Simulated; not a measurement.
Structure data:

```xyz
4
Lattice="6.5882 0.0000 0.0000 0.0000 6.5882 0.0000 0.0000 0.0000 6.5882" Properties=species:S:1:pos:R:3 pbc="T T T"
Ba    0.0000    0.0000    0.0000
Ba    0.0000    3.2941    3.2941
Ba    3.2941    0.0000    3.2941
Ba    3.2941    3.2941    0.0000
```

**Characterise the structure given above.**

The element is barium. The space group is Fm-3m (No. 225); the lattice is face-centred cubic. The structure is of the kind named face-centred cubic (Cu type). The cell holds four atoms. Ba is linked to twelve Ba in a cuboctahedral arrangement at 4.66 Å. The bonds build a three-dimensional framework.

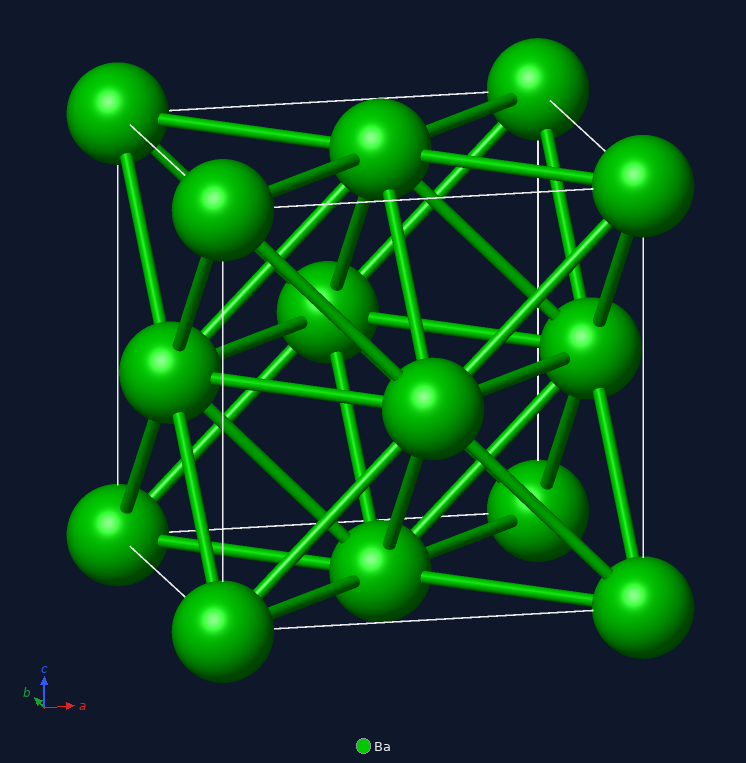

The figure gives a ball-and-stick picture of the atoms, viewed slightly off an axis. The parallelepiped is the conventional unit cell.

The structure comes from a structure listed in the Materials Project. The cell was then strained or its atoms displaced on purpose. The program was used for an electronic-structure calculation on it.

Time and hardware: the PBE single point behind this took 9.4 s of wall time on one thread (processor not recorded). Command: `dft run input.yaml --threads 1 --pin off --max-ram 1331MiB --backend cpu --events-out ev --progress --plain --runs-dir out`. The program was a development build.
